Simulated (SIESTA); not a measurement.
System: Ta₂N (space group P-3m1).

Computed with SIESTA 5.4.2: DFT in numerical atomic orbitals with pseudopotentials, no spin polarisation; energies at scaled volumes of the given cell, shape and fractions fixed, counted from the fit's minimum, third-order Birch-Murnaghan fit. All runs: no spin polarisation.

- k mesh: 10×10×6
- occupations: Fermi–Dirac
- smearing width: 0.05 eV
- potentials: PseudoDojo 0.4 standard, converted to PSML, two zetas on semicore shells

What does the calculation give for the energy against volume, with one curve for each functional? The cases: LDA; PBE.

The fitted equilibrium volumes, smallest first, are LDA 13.032, PBE 13.707 Å³/atom. The fitted bulk moduli, smallest first, are PBE 281.2, LDA 317.3 GPa.

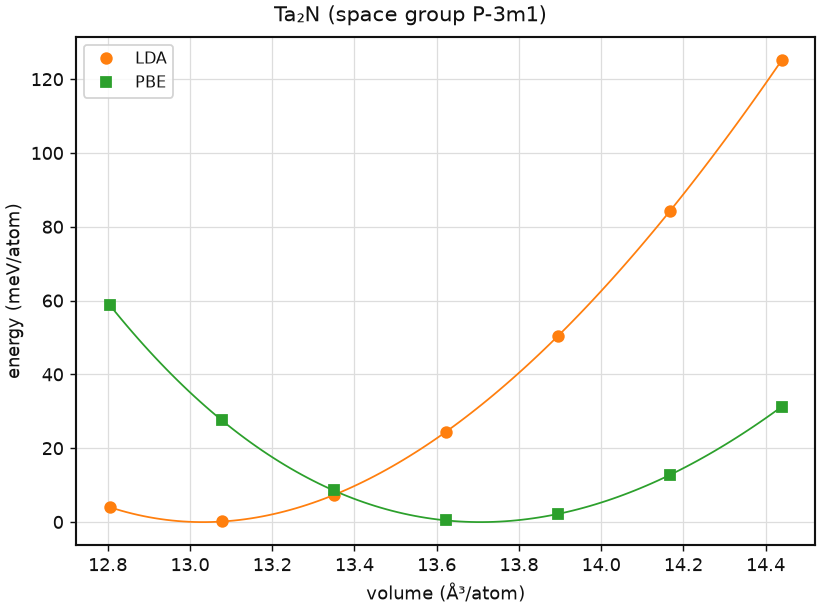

Note: mulliken charges mean little with such far-reaching orbitals; short basis over semicore shells; the atomic fractions, and in a volume scan the shape, are frozen while scaling, which makes layered, chain and framework solids too stiff.

Run times: 15 of the runs behind this (SIESTA; inputs of 3 atoms) took 64 s to 10 min of wall time each (median 78 s), on one thread of Arm Neoverse V2 or Intel Xeon 6975P-C (Granite Rapids). The hosts were shared with other jobs.
